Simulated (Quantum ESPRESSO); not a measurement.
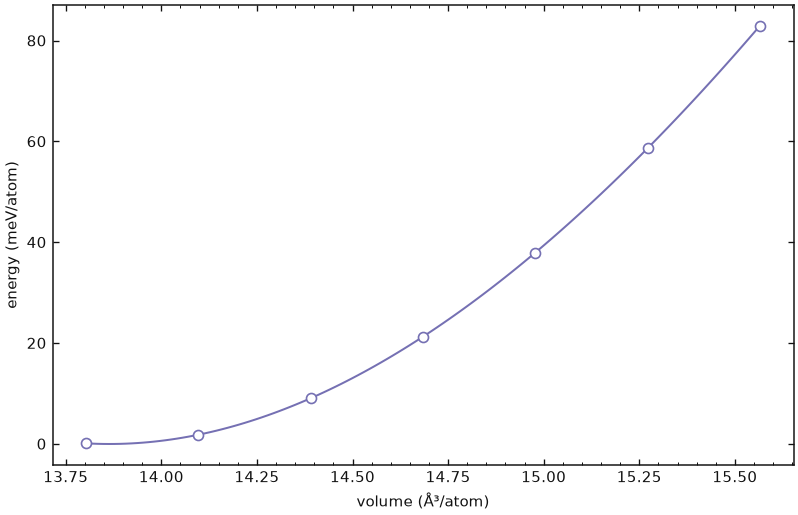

Plotted: energy against volume.

Method: plane-wave DFT, no spin polarisation; energies at scaled volumes of the given cell, shape and fractions fixed, counted from the fit's minimum, third-order Birch-Murnaghan fit (Quantum ESPRESSO 7.5). Level: LDA.

For which of these solids was it computed?
A. Ir, P6_3/mmc (No. 194)
B. TiSi, Amm2 (No. 38)
C. Bi, R-3m (No. 166)

B, TiSi: energy from 0.13 meV/atom to 82.90 meV/atom, V0 13.86 Å³/atom, B0 155 GPa. The others give: Ir, energy from 1 meV/atom to 180 meV/atom, V0 13.92 Å³/atom, B0 401 GPa; Bi, energy from 0.51 meV/atom to 41.97 meV/atom, V0 33.99 Å³/atom, B0 53.3 GPa.

For Bi, limits of the calculation: spin-orbit coupling left out, heavy elements; the atomic fractions, and in a volume scan the shape, are frozen while scaling, which makes layered, chain and framework solids too stiff.

For Ir, limits of the calculation: the atomic fractions, and in a volume scan the shape, are frozen while scaling, which makes layered, chain and framework solids too stiff.

For TiSi, limits of the calculation: the atomic fractions, and in a volume scan the shape, are frozen while scaling, which makes layered, chain and framework solids too stiff.

Run times: 3 timed runs behind this (LDA equation of state; inputs of 2 atoms) took 77 s to 3.5 min of wall time each, on 2 MPI ranks of Arm Neoverse V2 or Intel Xeon Platinum 8259CL (Skylake/Cascade Lake). Launch command: `OMP_NUM_THREADS=1 mpirun -n 2 pw.x -nk 2 -in pw.in > pw.out`. The hosts were shared with other jobs, which can slow a run.
